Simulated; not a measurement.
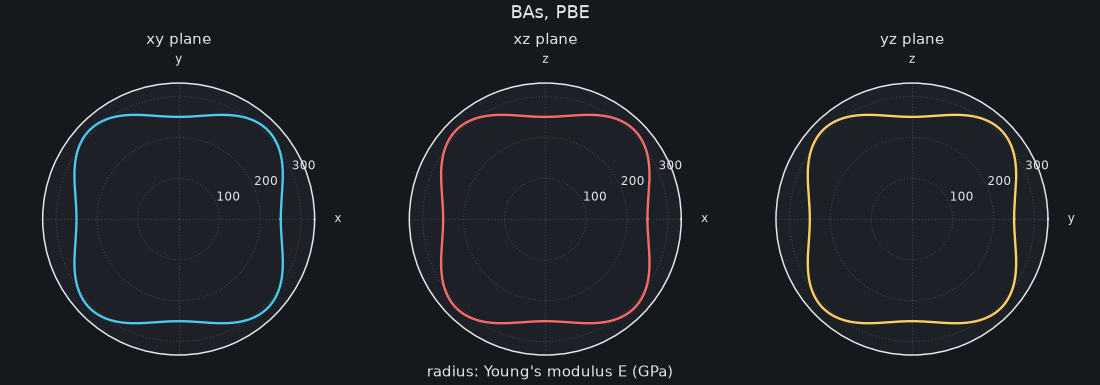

Plotted: Young's modulus as a function of direction in the xy, xz and yz planes for BAs, space group F-43m (No. 216).

Structure:
```xyz
2
Lattice="0.0000 2.3885 2.3885 2.3885 0.0000 2.3885 2.3885 2.3885 0.0000" Properties=species:S:1:pos:R:3 pbc="T T T"
As    3.5827    3.5827    3.5827
B     0.0000    0.0000    0.0000
```

Computed with an electronic-structure code: all-electron LAPW DFT, no spin polarisation; elastic constants in Voigt order on the axes of the given cell. Level: PBE.

```
         setting                                   value
          k mesh                                   7×7×7
     occupations                             Fermi–Dirac
  smearing width                                 0.05 eV
      potentials  all electron LAPW, scalar relativistic
     wave cutoff                                338.6 eV
  density cutoff                                 1354 eV
program settings               basis error eV/atom 0.001
```

This calculation gives: bulk modulus 142.7 GPa, shear modulus 129.6 GPa, least Young's modulus over all directions 250.2 GPa and largest 334.2 GPa.

Now B is replaced by Al on all its sites, which gives AlAs in the same structure (cell of 22.67 Å³/atom against 13.63). The second calculation uses wave cutoff 279.39998 eV. Predict the effect.

The bulk modulus falls from 142.7 to 78.1 GPa (−45 %), the shear modulus falls from 129.6 to 40.7 GPa (−69 %), the least Young's modulus over all directions falls from 250.2 to 73.6 GPa (−71 %) and the largest falls from 334.2 to 129.9 GPa (−61 %).

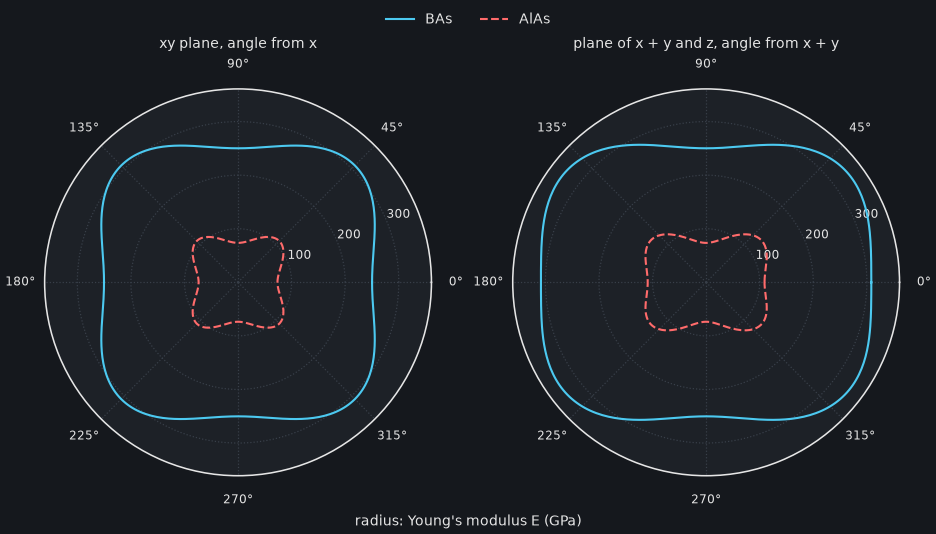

The two results together.

Cost: of two timed runs behind this (PBE elastic-constant; inputs of 2 atoms), the shorter needed 3 min of wall time and the longer 3.2 min, on one thread of Arm Neoverse N1 or Intel Xeon at 2.5 GHz (Skylake/Cascade Lake). Launch command: `dft run input.yaml --threads 1 --pin off --max-ram 3072MiB --backend cpu --events-out ev --progress --plain --runs-dir out`. The hosts were shared, and the program was a development build.
